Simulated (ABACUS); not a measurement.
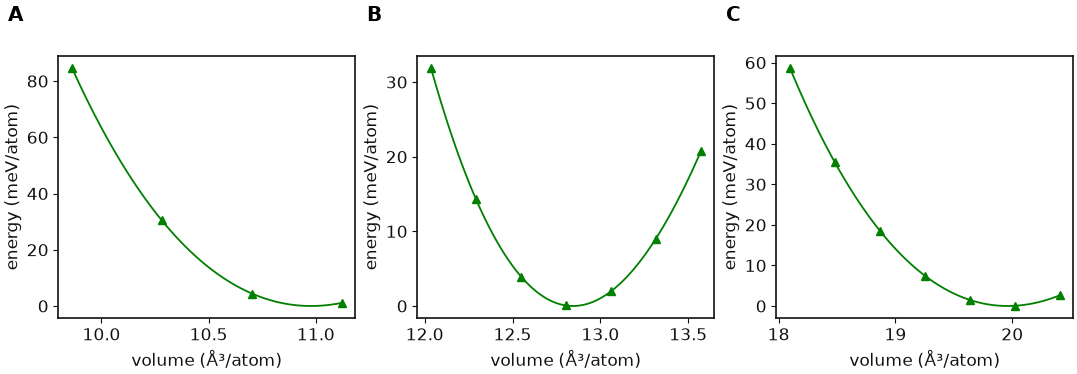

Each panel shows the energy against volume for one of these solids: CoSi₂, Fm-3m (No. 225); Ni, Fm-3m (No. 225); NiBi, P6_3/mmc (No. 194).

How it was computed, with ABACUS 3.10.1: DFT in plane waves or numerical atomic orbitals with pseudopotentials, collinear spins; energies at scaled volumes of the given cell, shape and fractions fixed, counted from the fit's minimum, third-order Birch-Murnaghan fit. Level: PBE, collinear spin.

> Match the panels to the solids.

A is Ni (energy from 1.11 meV/atom to 84.71 meV/atom, V0 10.98 Å³/atom, B0 195 GPa); B is CoSi₂ (energy from 0.07 meV/atom to 31.87 meV/atom, V0 12.84 Å³/atom, B0 178 GPa); C is NiBi (energy from 0.04 meV/atom to 58.71 meV/atom, V0 19.96 Å³/atom, B0 88.4 GPa).

For NiBi, limits of the calculation: spin-orbit coupling left out, heavy elements; the atomic fractions, and in a volume scan the shape, are frozen while scaling, which makes layered, chain and framework solids too stiff.

Cost: 21 timed runs behind this (PBE equation of state) took 7.1 s to 19 min of wall time each (median 32 s), on 4 MPI ranks of AMD EPYC 7R13 (Zen 3) or Intel Xeon Platinum 8488C (Sapphire Rapids). Launch command: `OMP_NUM_THREADS=1 mpirun -np 4 abacus > log`. The hosts were shared with other jobs, which can slow a run.
